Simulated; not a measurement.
**In₁₅P₁₆ (cell with a defect): density, localisation and related maps**

The calculation's input:

```
crystal:
  lattice:
    - [-5.9597880289, 5.9597880289, 5.9597880289]
    - [5.9597880289, -5.9597880289, 5.9597880289]
    - [5.9597880289, 5.9597880289, -5.9597880289]
  atoms:
    - { symbol: In, position: [0.5, 0.7460435631, 0.7515781038] }
    - { symbol: In, position: [0.5, 0.0, 0.5] }
    - { symbol: In, position: [0.7460435631, 0.2515781038, 0.0] }
    - { symbol: In, position: [0.5, 0.2515781038, 0.2460435631] }
    - { symbol: In, position: [0.7460435631, 0.5, 0.7515781038] }
    - { symbol: In, position: [0.7484218962, 0.7484218962, 0.4944654593] }
    - { symbol: In, position: [0.0, 0.0, 0.0] }
    - { symbol: In, position: [0.7484218962, -0.0055345407, 0.2484218962] }
    - { symbol: In, position: [0.0055345407, 0.2539564369, 0.7539564369] }
    - { symbol: In, position: [0.0, 0.5, 0.5] }
    - { symbol: In, position: [0.2515781038, 0.7460435631, 0.0] }
    - { symbol: In, position: [-0.0055345407, 0.7484218962, 0.2484218962] }
    - { symbol: In, position: [0.2539564369, 0.0055345407, 0.7539564369] }
    - { symbol: In, position: [0.2539564369, 0.2539564369, 0.5055345407] }
    - { symbol: In, position: [0.2515781038, 0.5, 0.2460435631] }
    - { symbol: P, position: [0.2599693459, 0.5, 0.0], spin: 0.75 }
    - { symbol: P, position: [0.2509367629, 0.7510602404, 0.7509367629] }
    - { symbol: P, position: [0.2489397596, -0.0001234774, 0.4998765226] }
    - { symbol: P, position: [0.5, 0.2599693459, 0.0], spin: 0.75 }
    - { symbol: P, position: [0.2509367629, 0.2509367629, 0.2510602404] }
    - { symbol: P, position: [0.5, 0.5, 0.7599693459], spin: 0.75 }
    - { symbol: P, position: [0.5, 0.7490632371, 0.5001234774] }
    - { symbol: P, position: [0.7490632371, 0.0001234774, 0.0] }
    - { symbol: P, position: [0.5, 0.0001234774, 0.2490632371] }
    - { symbol: P, position: [0.7510602404, 0.2509367629, 0.7509367629] }
    - { symbol: P, position: [0.7490632371, 0.5, 0.5001234774] }
    - { symbol: P, position: [0.0001234774, 0.7490632371, 0.0] }
    - { symbol: P, position: [0.7400306541, 0.7400306541, 0.2400306541], spin: 0.75 }
    - { symbol: P, position: [-0.0001234774, -0.0001234774, 0.7489397596] }
    - { symbol: P, position: [-0.0001234774, 0.2489397596, 0.4998765226] }
    - { symbol: P, position: [0.0001234774, 0.5, 0.2490632371] }
  host:
    lattice:
      - [0.0, 2.9798940145, 2.9798940145]
      - [2.9798940145, 0.0, 2.9798940145]
      - [2.9798940145, 2.9798940145, 0.0]
    atoms:
      - { symbol: In, position: [0.0, 0.0, 0.0] }
      - { symbol: P, position: [0.25, 0.25, 0.25] }
basis:
  ecutwfc: 420
  xc_grid: 2
kpoints:
  mp_grid: { grid: [2, 2, 2], shift: [0.5, 0.5, 0.5] }
hamiltonian:
  xc: pbe
scf:
  occupations: { method: gaussian, width: 0.02 }
output:
  forces: true
  stress: false
  eigenvalues: true
  populations: true
  charged_corrections:
    defect_position: [0.5, 0.5, 0.0]
    epsilon: [[15.0794, 0.0, 0.0], [0.0, 15.0794, 0.0], [0.0, 0.0, 15.0794]]
  write_density: true
  write_potential: true
  elf: true
  volumetric_format: npy
magnetization:
  spin_polarized: true
relax:
  adjacent_minimum: "off"
  f_tol: 0.025
  max_steps: 45
```

Run with:

```sh
dft run input.yaml --threads 4 --pin off --max-ram 6144MiB --backend cpu --events-out ev --progress --plain --runs-dir out
```

The fields are those of the relaxed geometry.

Spin-polarised.

Theory: DFT PBE, scalar-relativistic, plane waves, PAW.

Core electrons are frozen (PAW), and the valence fields are smoothed inside the atomic spheres.

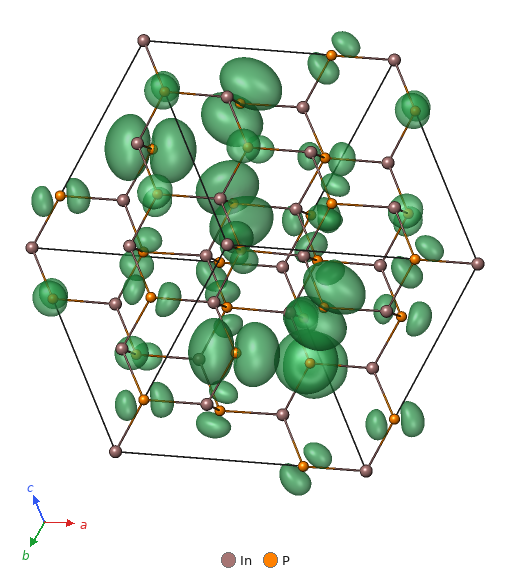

Figure 1. Isosurface of the spin density at +0.008 e/Å³ (green), seen at an oblique angle. Sticks mark near contacts.

> Where is the spin, and how is it ordered?

The largest spin moments sit on P: +0.3 μB (×4) in one cell of 31 atoms: parallel main moments (a ferromagnetic arrangement) in this solution. The cell of the calculation (31 atoms) carries 3.0 μB of net spin moment.

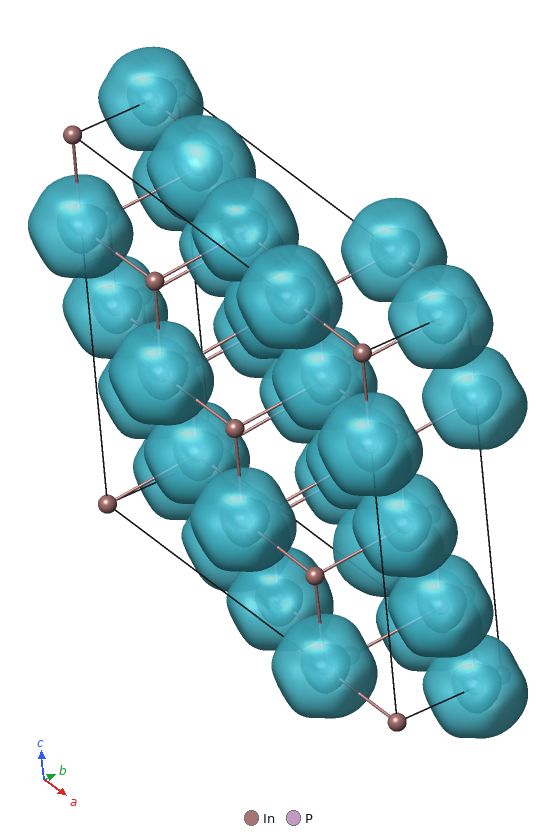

Figure 2. Isosurface of the ELF at 0.65 (cyan), seen slightly off an axis. Core shells and regions of very low density are left out. Sticks mark near contacts.

> Identify the bonds, lone pairs and shells in this picture.

The ELF exceeds this value in twelve regions on P in which the atom's valence shell and bonds are merged and four regions wrapped around P (the valence shell of each), counted in one cell of 31 atoms. Any copies at cell faces, edges or corners count once. Profiles from the grid: In–P (2.58 Å): the ELF peaks at about 0.90 in the valence shell of P, 0.9 Å from its nucleus, and is about 0.55 at the midpoint.

Cost: the PBE relaxation behind this (31 atoms in its input) took 2.4 min of wall time on 4 threads of Arm Neoverse V1, with a peak memory of 2.8 GiB. The machine was shared with other jobs. The program was a development build.
